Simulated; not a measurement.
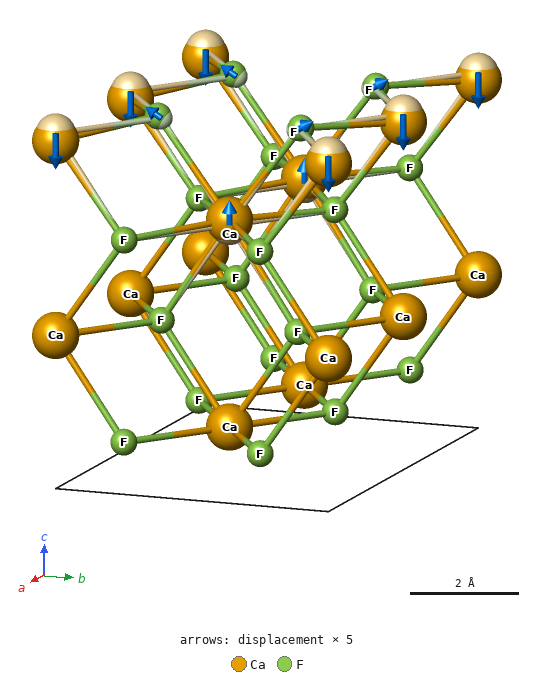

A constrained relaxation of a slab of composition CaF$_{2}$ (cut from the Fm-3m phase). The starting structure is drawn faded, the final one solid; blue arrows show the displacements, magnified 5 times.

A ball-and-stick model of the cell of the calculation, outlined in the plane, without the vacuum, seen slightly off an axis.

Case: clean slab, lower planes held. The slab is the (1 1 0) face of CaF2. 12 atoms are held fixed.

The calculation used an electronic-structure code, DFT PBE+D3(BJ), scalar-relativistic, plane waves, PAW. (plane-wave cutoff 420 eV; k-point mesh 2 × 3 × 1; occupations gaussian; smearing width 0.05 eV; no spin polarisation; dipole correction; atoms relaxed in a fixed cell; force threshold 0.03 eV/Å; at most 70 steps)

Atoms of which element are displaced furthest, and by how much?

Answer. Calcium: up to 0.14 Å, against 0.07 Å for fluorine.

Describe the change and its energy.

Answer. The largest moves, 0.14 Å, are those of Ca atoms. Largest moves by element: Ca 0.14 Å, F 0.07 Å. The cell stays as it was. Some distances before and after: Ca–F 2.368 → 2.259 Å, Ca–F 2.368 → 2.448 Å, Ca–F 2.368 → 2.339 Å, Ca–F 2.368 → 2.360 Å. Bond angles that change, for instance: F–Ca–F 180.0° → 171.3°, F–Ca–F 70.5° → 74.9°, F–Ca–F 109.5° → 113.5°. After 5 accepted moves (6 points after the start) the energy has fallen by 0.320 eV per cell of the calculation. The largest force component left free by the constraints goes from 1.3 to 0.0017 eV/Å. 1 step only repeated the SCF at the same geometry.

A run of the PBE+D3(BJ) relaxation behind this (24 atoms in its input) took 1.8 min of wall time on 4 threads of Arm Neoverse V2, with a peak memory of 1.8 GiB. Launch command: `dft run input.yaml --threads 4 --pin off --max-ram 10240MiB --backend cpu --events-out ev --progress --plain --runs-dir out`. The host was shared, and the program was a development build.
